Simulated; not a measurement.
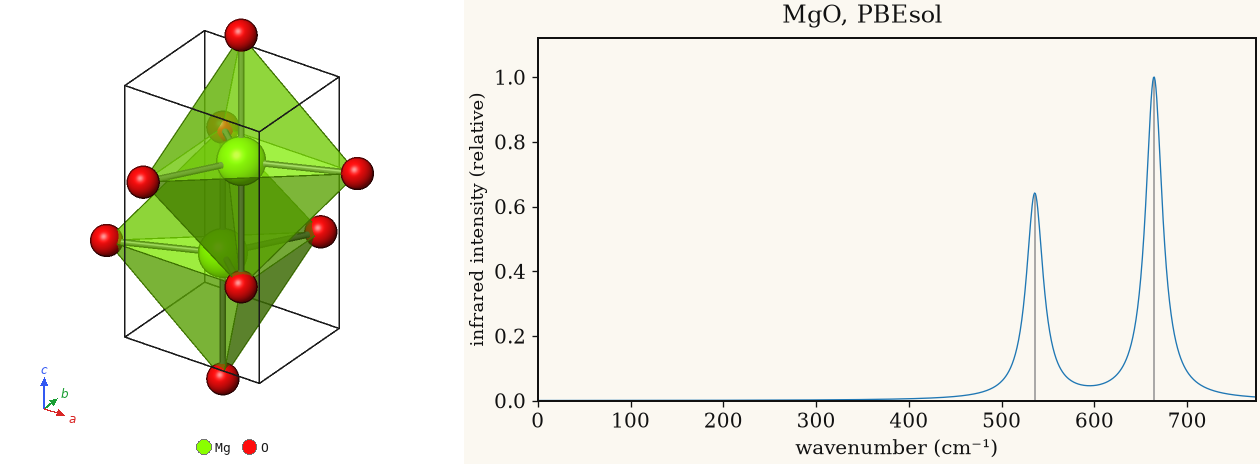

Plotted: infrared spectrum of the zone-centre phonons for MgO, space group P6_3/mmc (No. 194). Lines are broadened by Lorentzians of 22 cm⁻¹ full width; the spectrum is scaled to its strongest line. These are zero-field (TO) frequencies; inactive modes don't show. The conventional cell is drawn beside the plot.

The given structure:
```
Mg O
1.0
     3.27865    0.00000    0.00000
    -1.63933    2.83939    0.00000
     0.00000    0.00000    3.96008
Mg O
2 2
Cartesian
  1.6393 0.9465 2.9701
  0.0000 1.8929 0.9900
  1.6393 0.9465 0.9900
  0.0000 1.8929 2.9701
```

Method: infrared-active and silent optical phonons at the zone centre of an insulator with atoms at rest in the given cell, intensity summed over the level, zero macroscopic field, imaginary frequencies are negative, field response on a mesh refined by the program; PAW. Level: PBEsol, no spin polarisation.

- wave cutoff: 420 eV
- k mesh: 12×12×6
- occupations: fixed
- pressure: 35 GPa

Which are the strongest infrared lines?

The strongest infrared line is at 664.2 cm⁻¹, followed by 535.7 (64 % of it).

The computed values:

```tsv
frequency (cm⁻¹)	degeneracy	infrared ((D/Å)²/amu)
307.9	2	0
464.6	1	0
535.7	1	18
664.2	2	28.3
686.8	2	0
695.1	1	0
```

The PBEsol phonon run behind this took 3.2 min of wall time on one thread of Arm Neoverse V1, with a peak memory of 1 GiB. Launch command: `dft run input.yaml --threads 1 --pin off --max-ram 3072MiB --backend cpu --events-out ev --progress --plain --runs-dir out`. The host was shared, and the program was a development build.
